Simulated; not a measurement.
Given this structure:

```cif
data_structure
_symmetry_space_group_name_H-M 'P 1'
_symmetry_Int_Tables_number 1
_cell_length_a 3.7240
_cell_length_b 3.7240
_cell_length_c 5.0620
_cell_angle_alpha 90.000
_cell_angle_beta 90.000
_cell_angle_gamma 120.000
_cell_volume 60.80
loop_
_atom_site_label
_atom_site_type_symbol
_atom_site_fract_x
_atom_site_fract_y
_atom_site_fract_z
_atom_site_occupancy
Pt1 Pt 0.00000 0.00000 0.00240 1
Se1 Se 0.33333 0.66667 0.24704 1
Se2 Se 0.66667 0.33333 0.74704 1
```

**Describe what this structure looks like.**

The structure is one of PtSe2. Strictly the space group is P3m1 (No. 156, within 0.01 Å). It is a distorted form of a primitive hexagonal structure, space group P-3m1 (No. 164) within 0.25 Å: cadmium iodide (CdI₂, 1T) type. In the cell are 1 Pt, 2 Se, which makes 1 formula unit. The polyhedra are PtSe6 octahedra; they share edges. About every Pt there are six Se in a distorted octahedral arrangement at 2.48 to 2.51 Å. Se is linked to three Pt in a trigonal pyramidal arrangement at 2.48 to 2.51 Å. The contacts within bonding distance build PtSe2 layers parallel to (001).

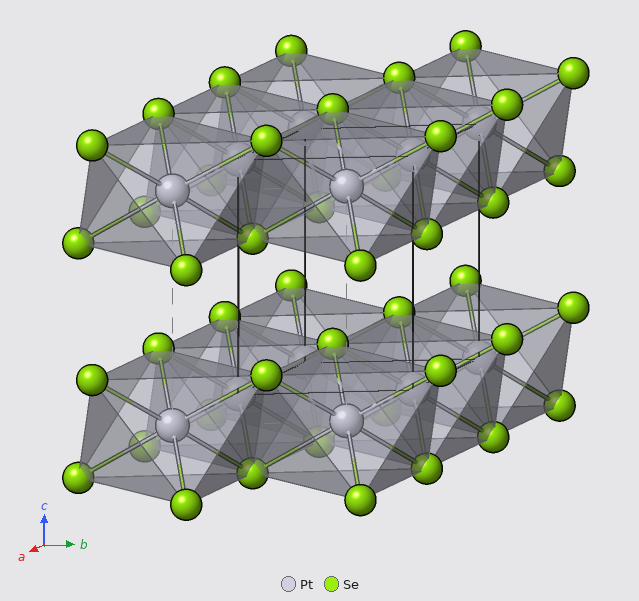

A polyhedral rendering, viewed slightly off an axis. The solid frame is a single unit cell within a 2×1×1 block. Some neighbours outside the box are added. Colours: platinum light grey, selenium green.

The structure was taken from a structure as deposited in the Crystallography Open Database. The cell was then strained or its atoms displaced on purpose. It was run through an electronic-structure code as a DFT input.

At this level of theory the cell isn't at rest (forces up to 0.8 eV/Å), so its distances can differ from those at equilibrium, the more so the softer the solid.

Cost: the PBE+D3(BJ) single point behind this (3 atoms in its input) took 9.1 s of wall time on 2 threads of Arm Neoverse V2, with a peak memory of 0.47 GiB. Launch command: `dft run input.yaml --threads 2 --pin off --max-ram 5120MiB --backend cpu --events-out ev --progress --plain --runs-dir out`. The host was shared, and the program was a development build.
